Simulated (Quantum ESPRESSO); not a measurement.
The calculation's input:

```
&CONTROL
  calculation = 'scf'
  prefix = 'pwscf'
  outdir = './tmp'
  pseudo_dir = './pseudo'
  tprnfor = .true.
  tstress = .true.
  disk_io = 'low'
/
&SYSTEM
  ibrav = 0
  nat = 3
  ntyp = 2
  ecutwfc = 65
  nbnd = 23
  input_dft = 'vdw-df-cx0'
  occupations = 'fixed'
  nqx1 = 2
  nqx2 = 2
  nqx3 = 2
  ecutfock = 130
/
&ELECTRONS
  conv_thr = 1d-07
  electron_maxstep = 120
  mixing_beta = 0.5
  adaptive_thr = .true.
/
ATOMIC_SPECIES
Hf   178.4900 Hf_ONCV_PBE-1.2.upf
S     32.0600 S_ONCV_PBE-1.2.upf
CELL_PARAMETERS angstrom
   3.6396641800    0.0000000000    0.0000000000
  -1.8198320900    3.1520416411    0.0000000000
   0.0000000000    0.0000000000    6.0555624700
ATOMIC_POSITIONS crystal
Hf     0.0000000000    0.0000000000    0.0000000000
S      0.3333333333    0.6666666667    0.2360479500
S      0.6666666667    0.3333333333    0.7639520500
K_POINTS automatic
4 4 4 0 0 0
```

Command:

```sh
OMP_NUM_THREADS=1 mpirun -n 2 pw.x -in pw.in > pw.out
OMP_NUM_THREADS=1 mpirun -n 1 pp.x -in pp_density.in > pp_density.out
OMP_NUM_THREADS=1 mpirun -n 1 pp.x -in pp_potential.in > pp_potential.out
OMP_NUM_THREADS=1 mpirun -n 1 pp.x -in pp_elf.in > pp_elf.out
```

Below, planes, directions and counts refer to the conventional cell (a = 3.64 Å, b = 3.64 Å, c = 6.06 Å, α = 90.00°, β = 90.00°, γ = 120.00°).

Space group P-3m1; a structure from a database of computed crystals, not necessarily the ambient phase; computed pressure about −10 GPa in this cell.

Theory: Kohn-Sham DFT of a periodic cell, vdW-DF-cx0, SG15 PBE 1.2 in Quantum ESPRESSO 7.5.

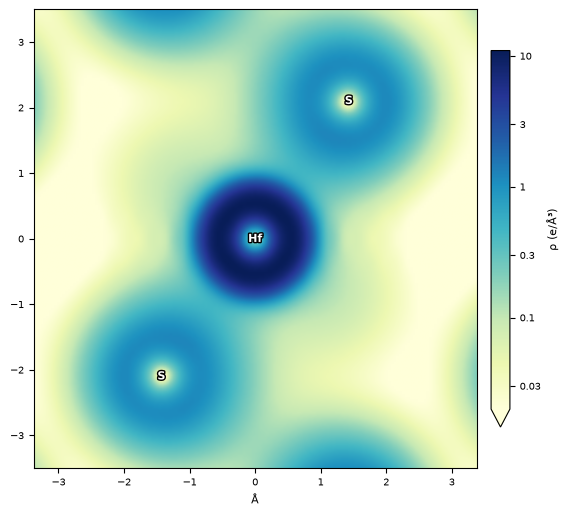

HfS2. Valence charge density (pseudo) on the (110) plane of the conventional cell.

Q: What do the fields say about this system?

A:
- The plane passes through Hf and S nuclei.
- Hf–S (2.54 Å): ρ at the midpoint is about 0.47 e/Å³.
- Between the atoms the lowest density in this plane is 0.007 e/Å³.

Timing: the vdW-DF-cx0 single point behind this (3 atoms in its input) needed 6.2 min of wall time on 2 MPI ranks of Arm Neoverse V1. The host was shared with other jobs, which can slow a run.
